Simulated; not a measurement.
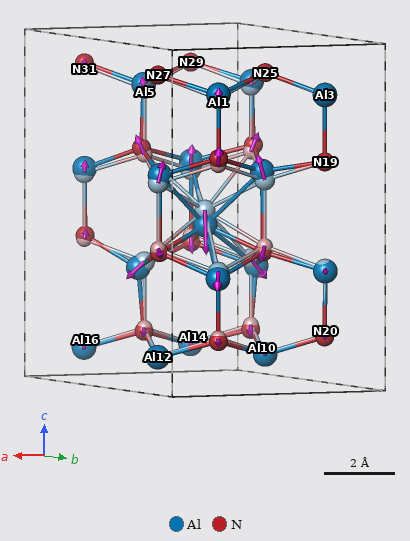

This is a relaxation of a defect cell of composition Al17N16. The starting structure is drawn faded, the final one solid; purple arrows show the displacements, magnified 3 times.

The picture is a ball-and-stick view of the cell of the calculation (origin shifted), seen from a free direction.

Case: Al interstitial, charge +0, atoms relaxed.

Theory: DFT PBE, scalar-relativistic, plane waves, PAW. (plane-wave cutoff 420 eV; k-point mesh 2 × 2 × 2; occupations gaussian; smearing width 0.02 eV; collinear spin; atoms relaxed in a fixed cell; force threshold 0.02 eV/Å; at most 60 steps)

Q: What did the optimiser do to the structure, and how much energy did it gain?

A: The largest move is that of an Al atom, 0.43 Å along [1 1 −3]. By element the largest moves are Al 0.43 Å, N 0.21 Å. The cell doesn't change. Near-neighbour distances that change, for instance: Al–N 2.316 → 2.855 Å, Al–N 2.367 → 2.890 Å, Al–N 1.915 → 2.347 Å, Al–Al 1.946 → 2.371 Å. Among the angles between lasting bonds that change: N–Al–Al 170.1° → 146.7°, N–Al–Al 168.7° → 146.4°, N–Al–Al 171.2° → 149.3°. After 14 accepted moves (16 points after the start) the energy has fallen by 4.460 eV per cell of the calculation. Largest force component: 7.1 eV/Å at the start, 0.0095 eV/Å at the end. The line search rejected the trial steps at points 4, 13 of the run, counted from 0. The program noted that the starting moments weren't kept. The run may lie on a higher electronic state than the lowest, so the end point isn't shown to be the ground-state structure.

Limits of the set-up: the k-point mesh may be coarse for a cell with partly filled bands; the periodic images lie only 6.3 Å apart, so the values are limited by the cell's size.

Time and hardware: a run of the PBE relaxation behind this (33 atoms in its input) took 2.3 min of wall time on 4 threads of Intel Xeon Platinum 8375C (Ice Lake), with a peak memory of 1.4 GiB. The command was `dft run input.yaml --threads 4 --pin off --max-ram 8192MiB --backend cpu --events-out ev --progress --plain --runs-dir out`. The host was shared, and the program was a development build.
